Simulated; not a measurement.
The input:

```
crystal:
  lattice:
    - [2.1956190066, 1.2676412245, 5.8571481732]
    - [-2.1956190066, 1.2676412245, 5.8571481732]
    - [0.0, -2.535282449, 5.8571481732]
  atoms:
    - { symbol: Cu, position: [0.492377, 0.492377, 0.492377] }
    - { symbol: As, position: [0.995063, 0.995063, 0.995063] }
    - { symbol: Se, position: [0.131883, 0.131883, 0.131883] }
    - { symbol: Se, position: [0.631677, 0.631677, 0.631677] }
kpoints:
  mp_grid: { grid: [7, 7, 7] }
  band_path:
    path:
      - [0.0, 0.0, 0.0]
      - [-0.5, -0.5, -0.5]
      - [-0.5, -0.1978935778, -0.8021064222]
      - [-0.1978935778, 0.1978935778, -0.5]
      - [0.0, 0.0, -0.5]
      - [0.0, 0.0, 0.0]
      - [0.0, 0.3489467889, -0.3489467889]
      - [-0.3489467889, 0.0, -0.6510532111]
      - [-0.5, 0.0, -0.5]
    npoints: 8
scf:
  occupations: { method: fermi_dirac, width: 0.03 }
hamiltonian:
  xc: pbesol
  pseudopotentials: { kind: paw }
output:
  forces: true
  stress: true
  eigenvalues: true
  efg: { contact_densities: true }
  populations: true
  bader: true
  dos: { projected: true, de: 0.2, e_range: [-14, 8] }
```

What does the calculation give for the electronic structure? The path is Γ–T–H2–H0–L–Γ–S0–S2–F.

The bands leave a gap. The gap along this path is 0.32 eV and indirect, from the valence-band top between H0 and L to the conduction-band bottom between T and H2; the smallest direct gap is 0.71 eV, between S0 and S2. The top valence band spans 1.2 eV and the lowest conduction band 1.7 eV. The direct gaps are 0.77 eV at H0, 0.77 eV at H2 and 1.54 eV at F.

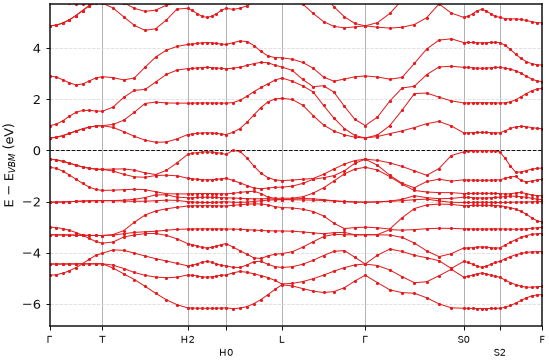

Band structure. Energies are counted from the top of the valence band. The path runs straight from each named point to the next.

Time and hardware: the run behind this (4 atoms in its input) took 60 s of wall time on one thread (processor not recorded). The program was a development build.
